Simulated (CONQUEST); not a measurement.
# GaAs (P6_3mc) in CONQUEST: reference runs

Reference runs on GaAs: the cell as given.

All numbers are computed with CONQUEST 1.3; they aren't measurements. Logs are shortened: lines on timing, memory, paths and dates and some standing lists are left out, and cuts for length are marked.

### Step 1. Starting point

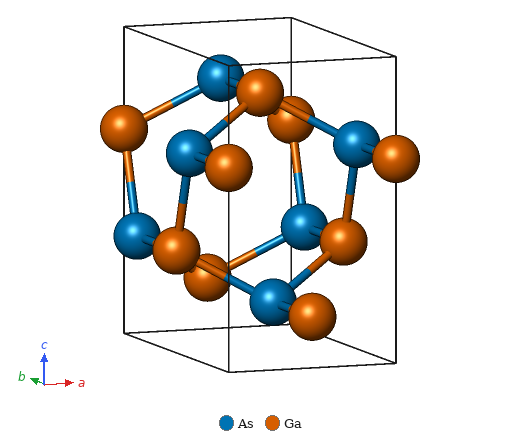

The structure, seen slightly off an axis (arsenic blue, gallium orange).

Measurements of this composition are mostly on another form, of space group No. 216.

### Step 2. Single point, PBEsol

File Conquest_input:

```
IO.Title GaAs
IO.Coordinates coords.dat
IO.FractionalAtomicCoords T
IO.Iprint 2
IO.Iprint_init 1
General.NumberOfSpecies 2
General.PseudopotentialType hamann
AtomMove.TypeOfRun static
AtomMove.FullStress T
Grid.GridCutoff 120
DM.SolutionMethod diagon
Diag.MPMesh T
Diag.GammaCentred T
Diag.MPMeshX 7
Diag.MPMeshY 4
Diag.MPMeshZ 4
Diag.kT 0.00183747
minE.SCTolerance 1e-6
SC.MaxIters 100
IO.AtomChargeOutput T
IO.DumpChargeDensity T
IO.DumpESPot T
%block ChemicalSpeciesLabel
1 74.920 As
2 69.720 Ga
%endblock
```

File coords.dat:

```
    7.5467921912     0.0000000000     0.0000000000
    0.0000000000    12.4459425960     0.0000000000
    0.0000000000     0.0000000000    13.0714275095
8
  0.0000000000   0.8740159000   0.3333333330 1 T T T
  0.5000000000   0.8740159000   0.8333333330 1 T T T
  0.0000000000   0.3740159000   0.6666666670 1 T T T
  0.5000000000   0.3740159000   0.1666666670 1 T T T
  0.0000000000   0.4999841000   0.3333333330 2 T T T
  0.5000000000   0.4999841000   0.8333333330 2 T T T
  0.0000000000   0.9999841000   0.6666666670 2 T T T
  0.5000000000   0.9999841000   0.1666666670 2 T T T
```

Potentials or basis: PseudoDojo NC PBEsol, DZP, grid cutoff 120 Ha.

On the command line:

```console
$ OMP_NUM_THREADS=1 Conquest
```

What it wrote:

```text
Simulation cell dimensions:     7.5468 a0 x    12.4459 a0 x    13.0714 a0

      Atomic coordinates (a0)
         Atom         X         Y         Z  Species
            1    0.0000   10.8780    4.3571        1
            2    3.7734   10.8780   10.8929        1
            3    0.0000    4.6550    8.7143        1
            4    3.7734    4.6550    2.1786        1
            5    0.0000    6.2228    4.3571        2
            6    3.7734    6.2228   10.8929        2
            7    0.0000   12.4457    8.7143        2
            8    3.7734   12.4457    2.1786        2

         Monkhorst-Pack mesh:   7 x   4 x   4 gamma-centred
        This calculation includes non-local pseudopotentials,
         with a maximum core radius of      7.96143864

    Job title: GaAs
    Job to be run: static calculation

    Ground state search:
      Support functions represented with PAO basis
      1:1 PAO to SF mapping
      Non-spin-polarised electrons
      Solving for the K matrix using diagonalisation
      Using Fermi-Dirac smearing

    Integration grid size:     40 x   64 x   72

    Integration grid spacing:  0.189 a0 x 0.194 a0 x 0.182 a0

    Number of species:  2
    --------------------------------------------------------
    |   #  mass (au)  Charge (e)  SF Rad (a0)  NSF  Label  |
    --------------------------------------------------------
    |   1     74.920      15.000        7.195   18  As     |
    |   2     69.720      13.000        8.168   18  Ga     |
    --------------------------------------------------------
          SCF tolerance:                 0.00000100
          SCF iterations:               100

    LibXC version:  6. 2. 2
    Using the GGA functional Perdew, Burke & Ernzerhof SOL
    Using the GGA functional Perdew, Burke & Ernzerhof SOL

           radial cut-off to be used is taken to be max PAO cut-off radius for this species:    6.879799

           greatest ang. mom. for making density from PAOs:  2

           radial cut-off to be used is taken to be max PAO cut-off radius for this species:    7.961439

           greatest ang. mom. for making density from PAOs:  2
    Minimum blocs/proc is     2880. Maximum blocs/proc is     2880
    set_atom_dens: In set_atomic_density, electrons :     112.000000000000
 matrix_size & matrix_size_padH =          144         144

    Screened ion int: energy:    -571.133812668979 Ha

    new_SC_potl: Starting.  Tolerance:  0.10000E-05

    PulayMixSC: Starting Pulay mixing, A_up =  0.500 A_dn =  0.500
    PulayMixSC: Spin non-polarised calculation.
          Harris-Foulkes Energy            :      -729.175713169142682 Ha
          GroundState Energy (E-(1/2)TS)   :      -729.175713369916480 Ha
          Free Energy (E-TS)               :      -729.175713570690277 Ha
          DFT Total Energy                 :      -729.114245723834642 Ha
          Total number of electrons        :       112.000000000007091
    PulayMixSC: Pulay iteration     1 residual:              0.12151E-02
          Harris-Foulkes Energy            :      -729.143006664575068 Ha
          GroundState Energy (E-(1/2)TS)   :      -729.143009231964811 Ha
          Free Energy (E-TS)               :      -729.143011799354554 Ha
          DFT Total Energy                 :      -729.140031860045724 Ha
          Total number of electrons        :       112.000047119976301
    PulayMixSC: Pulay iteration     2 residual:              0.43605E-03
          Harris-Foulkes Energy            :      -729.140799267049260 Ha
          GroundState Energy (E-(1/2)TS)   :      -729.140801712749635 Ha
          Free Energy (E-TS)               :      -729.140804158450123 Ha
          DFT Total Energy                 :      -729.140596588766925 Ha
          Total number of electrons        :       112.000077377303583
    PulayMixSC: Pulay iteration     3 residual:              0.14005E-03
          Harris-Foulkes Energy            :      -729.140636436012073 Ha
          GroundState Energy (E-(1/2)TS)   :      -729.140639138681877 Ha
          Free Energy (E-TS)               :      -729.140641841351680 Ha
          DFT Total Energy                 :      -729.140632211966704 Ha
          Total number of electrons        :       112.000091389417449
    PulayMixSC: Pulay iteration     4 residual:              0.27041E-04
          Harris-Foulkes Energy            :      -729.140633914155728 Ha
          GroundState Energy (E-(1/2)TS)   :      -729.140636593877957 Ha
          Free Energy (E-TS)               :      -729.140639273600073 Ha
          DFT Total Energy                 :      -729.140633777953440 Ha
          Total number of electrons        :       112.000093661443316
    PulayMixSC: Pulay iteration     5 residual:              0.34973E-05
          Harris-Foulkes Energy            :      -729.140633849725191 Ha
          GroundState Energy (E-(1/2)TS)   :      -729.140636523397120 Ha
          Free Energy (E-TS)               :      -729.140639197069163 Ha
          DFT Total Energy                 :      -729.140633846895184 Ha
          Total number of electrons        :       112.000093565411476
    PulayMixSC: Pulay iteration     6 residual:              0.28495E-06
    PulayMixSC: Reached SCF tolerance of  0.28495E-06 after      6 iterations
      | Number of electrons      =       112.000094
      |* band energy as 2Tr[K.H] =      -100.433250890039190 Ha
      |  screened ion-ion energy =      -571.133812668979431 Ha
      |  Ha correction           =         1.720051287628571 Ha
      |  XC correction           =       -59.293634854344646 Ha
      | GS Energy as E-(1/2)TS   =      -729.140636523397120 Ha
      | Free Energy as E-TS      =      -729.140639197069163 Ha
      |* Harris-Foulkes energy   =      -729.140633849725191 Ha
      |* DFT total energy        =      -729.140633846895184 Ha
      |  estimated accuracy      =        -0.000000002830006 Ha

    force: Forces on atoms (Ha/a0)
    force:  Atom   X              Y              Z
    force:     1  -0.0000000000  -0.0002619529   0.0000488368
    force:     2  -0.0000000000  -0.0002619529   0.0000488368
    force:     3  -0.0000000000  -0.0002619529  -0.0000488368
    force:     4  -0.0000000000  -0.0002619529  -0.0000488368
    force:     5  -0.0000000000   0.0004903463  -0.0000441155
    force:     6  -0.0000000000   0.0004903463  -0.0000441155
    force:     7  -0.0000000000   0.0004903463   0.0000441269
    force:     8  -0.0000000000   0.0004903463   0.0000441269

    force: Maximum force :        0.00049035(Ha/a0) on atom         5 in y direction
    force: Force Residual:        0.00039585 Ha/a0
    force: Total stress:         -0.65195066     0.00000000     0.00000000 GPa
                             0.00000000    -0.42769886     0.00000000
                             0.00000000     0.00000000    -0.34757971
    force: Average pressure:      0.47574308 GPa

    force: Finished force
    get_E_and_F: Change in energy during last step of electronic optimisation:  0.64431E-07

    BIBLIOGRAPHY: Please consider citing the following references in the conquest.bib file

    CONQUEST:         Bowler2002pt, Miyazaki2004, Nakata2020
    Basis:            Bowler2019
    DM:               Bowler:2006xr
    Pseudopotentials: Hamann2013, Bowler2019
    XC references from LibXC:
```

Wall time 4.1 min (1 thread of Intel Xeon at 2.50GHz (Skylake/Cascade Lake), shared host); peak memory 1.6 GiB.

Results:

```yaml
Free_energy: -19840.9276 eV
Pressure: 0.5 GPa
Largest_force: 0.025 eV/Å
Band_gap_on_the_k_mesh: 0.46 eV
Mulliken_charges: As -0.47; Ga +0.47 e
```

Forces in eV/Å, atoms in the order of the input:
```
As   0.000 -0.013  0.003
As   0.000 -0.013  0.003
As   0.000 -0.013 -0.003
As   0.000 -0.013 -0.003
Ga   0.000  0.025 -0.002
Ga   0.000  0.025 -0.002
Ga   0.000  0.025  0.002
Ga   0.000  0.025  0.002
```

Stress tensor (GPa, compression positive):
```
0.65 0.00 0.00
0.00 0.43 0.00
0.00 0.00 0.35
```

Levels at points of the mesh, in eV from the valence-band top:
| k point | band 52 | band 53 | band 54 | band 55 | band 56 | band 57 | band 58 | band 59 | band 60 | band 61 |
| --- | --- | --- | --- | --- | --- | --- | --- | --- | --- | --- |
| (0.00, 0.00, 0.00) | -1.27 | -1.25 | -0.16 | 0.00 | 0.00 | 0.46 | 0.66 | 1.26 | 2.32 | 3.50 |
| (0.00, 0.00, 0.50) | -2.16 | -1.07 | -1.07 | -0.70 | -0.70 | 1.70 | 1.70 | 2.39 | 2.39 | 4.12 |
| (0.00, 0.50, 0.00) | -2.14 | -0.72 | -0.72 | -0.72 | -0.72 | 1.23 | 1.23 | 1.44 | 1.44 | 2.89 |
| (0.00, 0.50, 0.50) | -2.48 | -1.55 | -1.55 | -1.55 | -1.55 | 2.07 | 2.07 | 2.07 | 2.07 | 4.18 |

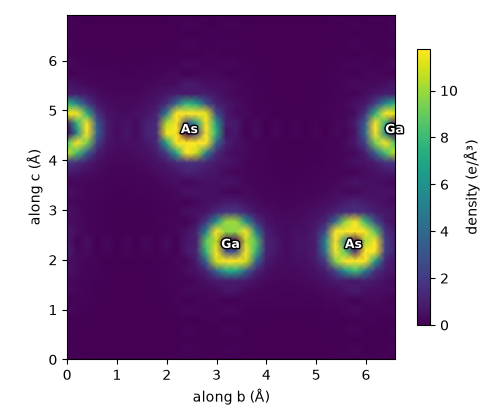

Electron density as the program wrote it (valence pseudo-density) in the bc plane at x = 0.000 (fractional), which holds As and Ga.

Caveat: Mulliken charges move with the basis; the box holds several primitive cells, so bands are folded and the points are those of the box's own zone; an odd mesh through Γ misses points on the zone boundary, where band edges often lie; the basis of atomic orbitals isn't converged, which shifts pressures, moduli and gaps.
